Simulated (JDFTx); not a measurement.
**Run report: SrO, single-point calculation**

- system: SrO (Fm-3m, 2 atoms in the cell)
- method: Kohn-Sham DFT of a periodic cell, PBEsol, PseudoDojo-SR-PBEsol-0.4.1-standard, no spin polarisation (JDFTx 1.7.0 (patched build))

The structure derives from an entry of the Crystallography Open Database.

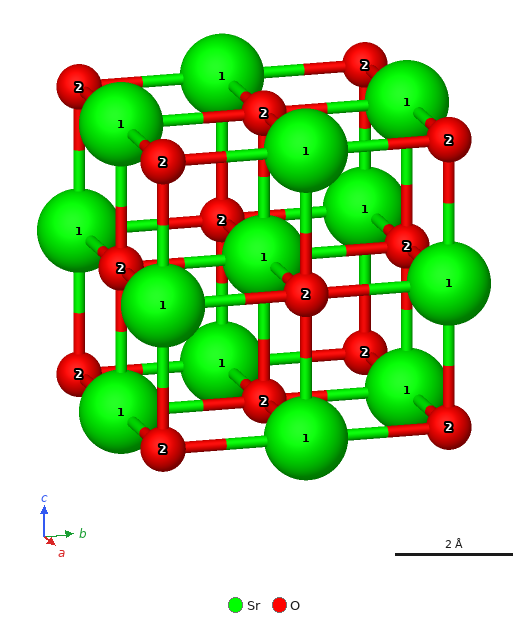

*The structure as given in the input (ball-and-stick view of the cell 4 times as large as that of the calculation, set on its symmetry axes, seen slightly off an axis; atoms are numbered from 1 in the order of the input). An atom can appear more than once, as a periodic image.*

Near neighbours in the periodic cell (some may lie outside the picture): Sr has 6 O at 2.57 Å; O has 6 Sr at 2.57 Å.

Input:
```
lattice \
    0.0000000000     4.8496041536     4.8496041536 \
    4.8496041536     0.0000000000     4.8496041536 \
    4.8496041536     4.8496041536     0.0000000000
coords-type Cartesian
ion Sr     4.8496041536     4.8496041536     4.8496041536 1
ion O      0.0000000000     0.0000000000     0.0000000000 1

ion-species pseudo/Sr.upf
ion-species pseudo/O.upf
elec-cutoff 42 336
elec-ex-corr gga-PBEsol
kpoint-folding 9 9 9
elec-smearing Fermi 0.0018374661
elec-n-bands 14
electronic-SCF nIterations 100 energyDiffThreshold 1e-09
electronic-minimize nIterations 30 energyDiffThreshold 1e-7
converge-empty-states yes
forces-output-coords Cartesian

dump-name run.$VAR
dump End Ecomponents EigStats BandEigs Kpoints Forces Stress ElecDensity Dtot KEdensity
```

Run as:
```bash
jdftx -c 1 -i SrO.in -o SrO.out
```

Log:
```
*************** JDFTx 1.7.0 (patched build) ***************

Input parsed successfully to the following command list (including defaults):

basis kpoint-dependent
converge-empty-states yes
coords-type Cartesian
core-overlap-check vector
coulomb-interaction Periodic
davidson-band-ratio 1.1
dump End Forces ElecDensity KEdensity Dtot BandEigs EigStats Ecomponents Stress Kpoints
dump-name run.$VAR
elec-cutoff 42 336
elec-eigen-algo Davidson
elec-ex-corr gga-PBEsol
elec-n-bands 14 1
elec-smearing Fermi 0.00183747
electronic-minimize  \
	dirUpdateScheme      FletcherReeves \
	linminMethod         DirUpdateRecommended \
	nIterations          30 \
	history              15 \
	knormThreshold       0 \
	maxThreshold         no \
	energyDiffThreshold  1e-07 \
	nEnergyDiff          2 \
	convergeAll          no \
	alphaTstart          1 \
	alphaTmin            1e-10 \
	updateTestStepSize   yes \
	alphaTreduceFactor   0.1 \
	alphaTincreaseFactor 3 \
	nAlphaAdjustMax      3 \
	wolfeEnergy          0.0001 \
	wolfeGradient        0.9 \
	abortOnFailedStep    no \
	fdTest               no
electronic-scf  \
	nIterations	100 \
	energyDiffThreshold	1e-09 \
	residualThreshold	1e-07 \
	mixFraction	0.5 \
	qMetric	0.8 \
	history	10 \
	nEigSteps	2 \
	eigDiffThreshold	1e-08 \
	mixedVariable	Density \
	qKerker	0.8 \
	qKappa	-1 \
	verbose	no \
	mixFractionMag	1.5
exchange-regularization WignerSeitzTruncated
fluid None
fluid-ex-corr lda-TF lda-PZ
fluid-gummel-loop 10 1.000000e-05
fluid-minimize  \
	dirUpdateScheme      PolakRibiere \
	linminMethod         DirUpdateRecommended \
	nIterations          100 \
	history              15 \
	knormThreshold       0 \
	maxThreshold         no \
	energyDiffThreshold  0 \
	nEnergyDiff          2 \
	convergeAll          no \
	alphaTstart          1 \
	alphaTmin            1e-10 \
	updateTestStepSize   yes \
	alphaTreduceFactor   0.1 \
	alphaTincreaseFactor 3 \
	nAlphaAdjustMax      3 \
	wolfeEnergy          0.0001 \
	wolfeGradient        0.9 \
	abortOnFailedStep    no \
	fdTest               no
fluid-solvent H2O 55.338 ScalarEOS \
	epsBulk 78.4 \
	pMol 0.92466 \
	epsInf 1.77 \
	Pvap 1.06736e-10 \
	sigmaBulk 4.62e-05 \
	Rvdw 2.61727 \
	Res 1.42 \
	tauNuc 343133 \
	poleEl 15 7 1
forces-output-coords Cartesian
ion Sr   4.849604153600000   4.849604153600000   4.849604153600000 1
ion O   0.000000000000000   0.000000000000000   0.000000000000000 1
ion-species pseudo/Sr.upf
ion-species pseudo/O.upf
ion-width 0
ionic-minimize  \
	dirUpdateScheme      L-BFGS \
	linminMethod         DirUpdateRecommended \
	nIterations          0 \
	history              15 \
	knormThreshold       0.0001 \
	maxThreshold         no \
	energyDiffThreshold  1e-06 \
	nEnergyDiff          2 \
	convergeAll          no \
	alphaTstart          1 \
	alphaTmin            1e-10 \
	updateTestStepSize   yes \
	alphaTreduceFactor   0.1 \
	alphaTincreaseFactor 3 \
	nAlphaAdjustMax      3 \
	wolfeEnergy          0.0001 \
	wolfeGradient        0.9 \
	abortOnFailedStep    no \
	fdTest               no
kpoint   0.000000000000   0.000000000000   0.000000000000  1.00000000000000
kpoint-folding 9 9 9
latt-move-scale 1 1 1
latt-scale 1 1 1
lattice  \
	   0.000000000000000    4.849604153600000    4.849604153600000  \
	   4.849604153600000    0.000000000000000    4.849604153600000  \
	   4.849604153600000    4.849604153600000    0.000000000000000
lattice-minimize  \
	dirUpdateScheme      L-BFGS \
	linminMethod         DirUpdateRecommended \
	nIterations          0 \
	history              15 \
	knormThreshold       0 \
	maxThreshold         no \
	energyDiffThreshold  1e-06 \
	nEnergyDiff          2 \
	convergeAll          no \
	alphaTstart          1 \
	alphaTmin            1e-10 \
	updateTestStepSize   yes \
	alphaTreduceFactor   0.1 \
	alphaTincreaseFactor 3 \
	nAlphaAdjustMax      3 \
	wolfeEnergy          0.0001 \
	wolfeGradient        0.9 \
	abortOnFailedStep    no \
	fdTest               no
lcao-params -1 1e-06 0.00183747
pcm-variant GLSSA13
perturb-minimize  \
	nIterations            0 \
	algorithm              MINRES \
	residualTol            0.0001 \
	residualDiffThreshold  0.0001 \
	CGBypass               no \
	recomputeResidual      no
spintype no-spin
subspace-rotation-factor 1 yes
symmetries automatic
symmetry-threshold 0.0001

---------- Setting up symmetries ----------

Found 48 point-group symmetries of the bravais lattice
Found 48 space-group symmetries with basis
Applied RMS atom displacement 8.74276e-17 bohrs to make symmetries exact.

---------- Initializing the Grid ----------
R =
[            0       4.8496       4.8496  ]
[       4.8496            0       4.8496  ]
[       4.8496       4.8496            0  ]
unit cell volume = 228.112
G =
[  -0.647804   0.647804   0.647804  ]
[   0.647804  -0.647804   0.647804  ]
[   0.647804   0.647804  -0.647804  ]
Minimum fftbox size, Smin = [  60  60  60  ]
Chosen fftbox size, S = [  60  60  60  ]

---------- Initializing tighter grid for wavefunction operations ----------
R =
[            0       4.8496       4.8496  ]
[       4.8496            0       4.8496  ]
[       4.8496       4.8496            0  ]
unit cell volume = 228.112
G =
[  -0.647804   0.647804   0.647804  ]
[   0.647804  -0.647804   0.647804  ]
[   0.647804   0.647804  -0.647804  ]
Minimum fftbox size, Smin = [  44  44  44  ]
Chosen fftbox size, S = [  48  48  48  ]

---------- Exchange Correlation functional ----------
Initalized PBEsol GGA exchange.
Initalized PBEsol GGA correlation.

---------- Setting up pseudopotentials ----------
Width of ionic core gaussian charges (only for fluid interactions / plotting) set to 0

Reading pseudopotential file 'pseudo/Sr.upf':
  'Sr' pseudopotential, 'PBESOL' functional
  Generated using ONCVPSP code by D. R. Hamann
  10 valence electrons, 3 orbitals, 6 projectors, 1001 radial grid points, with lMax = 2
    4S    l: 0   occupation:  2.0   eigenvalue: -1.502109
    4P    l: 1   occupation:  6.0   eigenvalue: -0.838136
    5S    l: 0   occupation:  2.0   eigenvalue: -0.129954
  Core radius for overlap checks: 1.50 bohrs.

Reading pseudopotential file 'pseudo/O.upf':
  'O' pseudopotential, 'PBESOL' functional
  Generated using ONCVPSP code by D. R. Hamann
  6 valence electrons, 2 orbitals, 5 projectors, 936 radial grid points, with lMax = 2
    2S    l: 0   occupation:  2.0   eigenvalue: -0.874950
    2P    l: 1   occupation:  4.0   eigenvalue: -0.329796
  Core radius for overlap checks: 1.39 bohrs.

Initialized 2 species with 2 total atoms.

Folded 1 k-points by 9x9x9 to 729 k-points.

---------- Setting up k-points, bands, fillings ----------
Reduced to 35 k-points under symmetry.
Computing the number of bands and number of electrons
Calculating initial fillings.
nElectrons:  16.000000   nBands: 14   nStates: 35

----- Setting up reduced wavefunction bases (one per k-point) -----
average nbasis = 2966.111 , ideal nbasis = 2965.629

---------- Setting up ewald sum ----------
Optimum gaussian width for ewald sums = 2.202606 bohr.
Real space sum over 1331 unit cells with max indices [  5  5  5  ]
Reciprocal space sum over 2197 terms with max indices [  6  6  6  ]

---------- Allocating electronic variables ----------
Initializing wave functions:  linear combination of atomic orbitals
Note: number of bands (14) exceeds available atomic orbitals (9)
Sr pseudo-atom occupations:   s ( 2 2 )  p ( 6 )
O pseudo-atom occupations:   s ( 2 )  p ( 4 )
	FillingsUpdate:  mu: +0.611679663  nElectrons: 16.000000
LCAOMinimize: Iter:   0  F: -46.7675820677721390  |grad|_K:  1.127e-02  alpha:  1.000e+00
	FillingsUpdate:  mu: +0.501084440  nElectrons: 16.000000
LCAOMinimize: Iter:   1  F: -46.9331989677719292  |grad|_K:  5.920e-03  alpha:  2.236e-01  linmin: -3.057e-01  cgtest:  8.473e-01
LCAOMinimize: Encountered beta<0, resetting CG.
[... 14 lines of inner loops ...]
LCAOMinimize: Iter:   6  F: -46.9785082274184660  |grad|_K:  2.753e-06  alpha:  4.264e-01  linmin: -3.776e-04  cgtest:  1.174e-02
	FillingsUpdate:  mu: +0.414343965  nElectrons: 16.000000
LCAOMinimize: Iter:   7  F: -46.9785082445104294  |grad|_K:  8.405e-08  alpha:  6.573e-01  linmin:  1.511e-03  cgtest: -4.585e-02
LCAOMinimize: Converged (|Delta F|<1.000000e-06 for 2 iters).

-------- Electronic minimization -----------
Will mix electronic density at each iteration.
	FillingsUpdate:  mu: +0.414343965  nElectrons: 16.000000
	FillingsUpdate:  mu: +0.375711884  nElectrons: 16.000000
SCF: Cycle:  0   F: -46.998456587549477   dF: -1.995e-02   |Residual|: 2.355e-01   |deigs|: 2.163e-01
	FillingsUpdate:  mu: +0.300000000  nElectrons: 16.000000
SCF: Cycle:  1   F: -47.067721593794488   dF: -6.927e-02   |Residual|: 1.153e-01   |deigs|: 4.199e-02
	FillingsUpdate:  mu: +0.359085546  nElectrons: 16.000000
SCF: Cycle:  2   F: -47.083002150522553   dF: -1.528e-02   |Residual|: 1.740e-02   |deigs|: 1.291e-02
	FillingsUpdate:  mu: +0.361204185  nElectrons: 16.000000
SCF: Cycle:  3   F: -47.082969701883783   dF: +3.245e-05   |Residual|: 1.373e-02   |deigs|: 4.349e-03
	FillingsUpdate:  mu: +0.361488877  nElectrons: 16.000000
SCF: Cycle:  4   F: -47.083167985658676   dF: -1.983e-04   |Residual|: 1.890e-03   |deigs|: 2.209e-03
	FillingsUpdate:  mu: +0.361694169  nElectrons: 16.000000
SCF: Cycle:  5   F: -47.083168583596674   dF: -5.979e-07   |Residual|: 9.640e-04   |deigs|: 5.987e-04
	FillingsUpdate:  mu: +0.361714388  nElectrons: 16.000000
SCF: Cycle:  6   F: -47.083168793832634   dF: -2.102e-07   |Residual|: 6.080e-04   |deigs|: 1.842e-03
	FillingsUpdate:  mu: +0.361740701  nElectrons: 16.000000
SCF: Cycle:  7   F: -47.083169106228809   dF: -3.124e-07   |Residual|: 1.570e-04   |deigs|: 7.785e-04
	FillingsUpdate:  mu: +0.361755480  nElectrons: 16.000000
SCF: Cycle:  8   F: -47.083169111329028   dF: -5.100e-09   |Residual|: 8.900e-05   |deigs|: 2.181e-04
	FillingsUpdate:  mu: +0.361752044  nElectrons: 16.000000
SCF: Cycle:  9   F: -47.083169119400395   dF: -8.071e-09   |Residual|: 7.540e-06   |deigs|: 1.619e-04
	FillingsUpdate:  mu: +0.361753973  nElectrons: 16.000000
SCF: Cycle: 10   F: -47.083169119645618   dF: -2.452e-10   |Residual|: 2.441e-06   |deigs|: 1.688e-04
	FillingsUpdate:  mu: +0.361753853  nElectrons: 16.000000
SCF: Cycle: 11   F: -47.083169119693110   dF: -4.749e-11   |Residual|: 2.313e-06   |deigs|: 2.480e-04
SCF: Converged (|Delta E|<1.000000e-09 for 2 iters).

Setting wave functions to eigenvectors of Hamiltonian
Converging empty states (this may take a while): |deigs|: 2.328e-03

# Stress tensor in Cartesian coordinates [Eh/a0^3]:
[  2.55354e-05            0            0  ]
[            0  2.55354e-05            0  ]
[            0            0  2.55354e-05  ]

# Ionic positions in cartesian coordinates:
ion Sr   4.849604153600000   4.849604153600000   4.849604153600000 1
ion O   0.000000000000000  -0.000000000000000  -0.000000000000000 1

# Forces in Cartesian coordinates:
force Sr  -0.000000000000000  -0.000000000000000  -0.000000000000000 1
force O  -0.000000000000000   0.000000000000000  -0.000000000000000 1

# Energy components:
   Eewald =      -38.8850906367908280
       EH =        8.2322113333156537
     Eloc =      -30.4775383573111966
      Enl =        2.5965724557562417
      Exc =      -12.5129958948226108
 Exc_core =        3.7266319225159323
       KE =       20.2370400576437000
-------------------------------------
     Etot =      -47.0831691196931104
       TS =        0.0000000000000019
-------------------------------------
        F =      -47.0831691196931104

IonicMinimize: Iter:   0  F: -47.083169119693110  |grad|_K:  6.304e-42
IonicMinimize: Converged (|grad|_K<1.000000e-04).

#--- Lowdin population analysis ---
# oxidation-state Sr +1.638
# oxidation-state O -1.328

Dumping 'run.eigStats' ...
	eMin: -0.890769 at state 0 ( [ +0.000000 +0.000000 +0.000000 ] spin 0 )
	HOMO: +0.291024 at state 0 ( [ +0.000000 +0.000000 +0.000000 ] spin 0 )
	mu  : +0.361754
	LUMO: +0.411066 at state 23 ( [ +0.000000 +0.444444 +0.444444 ] spin 0 )
	eMax: +0.771445 at state 21 ( [ +0.000000 +0.333333 -0.444444 ] spin 0 )
	HOMO-LUMO gap: +0.120042
	Optical gap  : +0.123049 at state 23 ( [ +0.000000 +0.444444 +0.444444 ] spin 0 )
Done!
```

Summary:

| quantity | value |
| --- | --- |
| outcome | converged |
| space group (tolerance 0.01 Å) | Fm-3m (225) |
| electrons treated | 16 |
| free energy | −1281.1983 eV |
| gap on the k-point mesh | 3.27 eV |
| pressure | −0.75 GPa |
| largest force (length of the vector) | under 0.001 eV/Å |
| hardware | 1 thread of Arm Neoverse V2, 24 GiB of memory available, shared host |
| wall time | 1.8 min |
| peak memory | 0.13 GiB |
